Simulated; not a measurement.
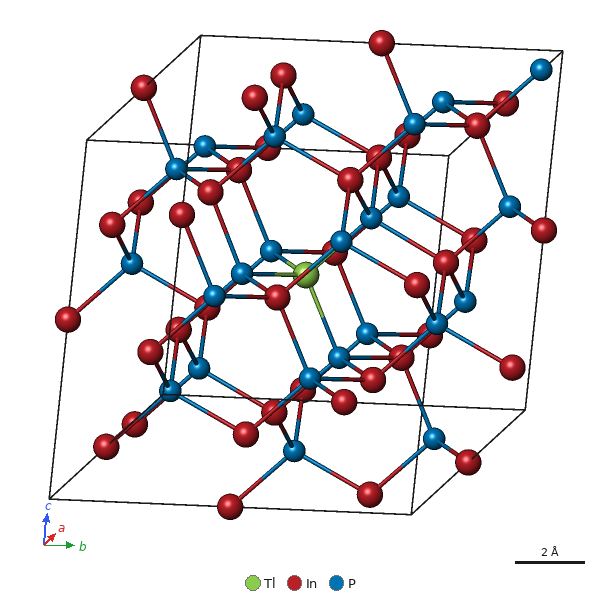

A ball-and-stick picture of a crystal structure, seen from a general direction. One supercell is framed, with atoms on its boundary repeated. The host is InP, in a cell of 48 sites, and the cell is neutral.

Q: Spot the defect.

A: Thallium on an indium site (a substitutional impurity). It is bonded to four P in a tetrahedral arrangement at about 2.6 Å.

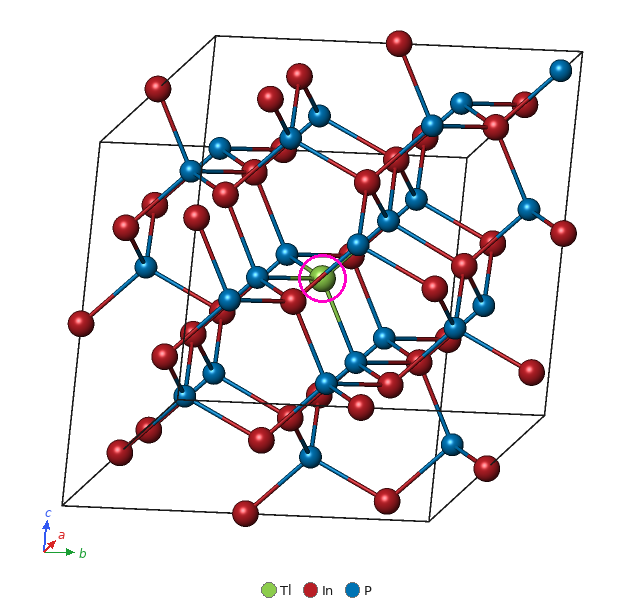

The same cell with a ring at the defect's site.

The atoms were relaxed in the host's cell with the program, DFT PBE, scalar-relativistic, plane waves, PAW.

A run of the PBE relaxation behind this (48 atoms in its input) took 2.2 min of wall time on 4 threads of Arm Neoverse V2, with a peak memory of 3.2 GiB. The machine was shared with other jobs. The program was a development build.
